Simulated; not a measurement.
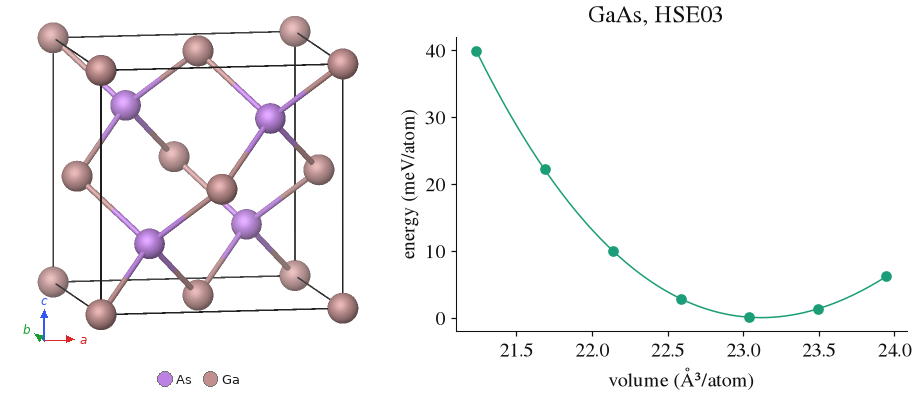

The picture above shows the energy against volume for GaAs, space group F-43m (No. 216). The conventional cell is drawn beside the plot.

The given structure:
```xyz
2
Lattice="0.0000 2.8268 2.8268 2.8268 0.0000 2.8268 2.8268 2.8268 0.0000" Properties=species:S:1:pos:R:3 pbc="T T T"
As    4.2403    4.2403    4.2403
Ga    0.0000    0.0000    0.0000
```

How it was computed, with an electronic-structure code: plane-wave DFT, no spin polarisation; energies at scaled volumes of the given cell, shape and fractions fixed, counted from the fit's minimum, third-order Birch-Murnaghan fit. Level: HSE03.

```tsv
setting	value
k mesh	4×4×4
occupations	Fermi–Dirac
smearing width	0.05 eV
potentials	built-in PAW
wave cutoff	420 eV
density cutoff	1680 eV
```

This calculation gives: equilibrium volume 23.12 Å³/atom and bulk modulus 71.0 GPa.

Now As is replaced by Sb on all its sites, which gives GaSb in the same structure. How do these quantities change?

The equilibrium volume rises from 23.12 to 29.18 Å³/atom (+26 %) and the bulk modulus falls from 71.0 to 52.1 GPa (−27 %).

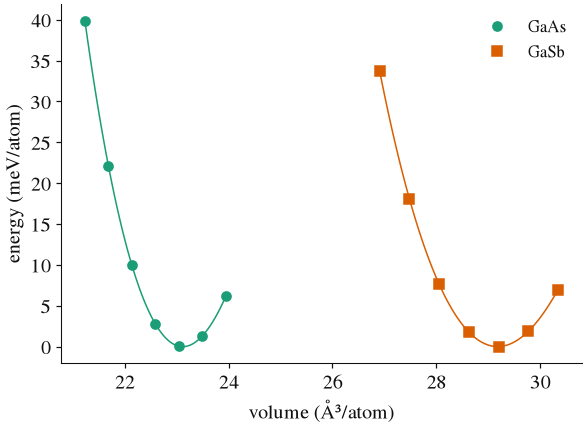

The two results together.

For both, limits of the calculation: coarse k mesh.

V0 and the bulk modulus come from third-order Birch–Murnaghan fits.

Run times: of two timed runs behind this (HSE03 equation of state; inputs of 2 atoms), the shorter took 63 s of wall time and the longer 4.1 min, on 2 threads of Arm Neoverse V2 or Intel Xeon at 2.5 GHz (Skylake/Cascade Lake). The hosts were shared with other jobs. The program was a development build.
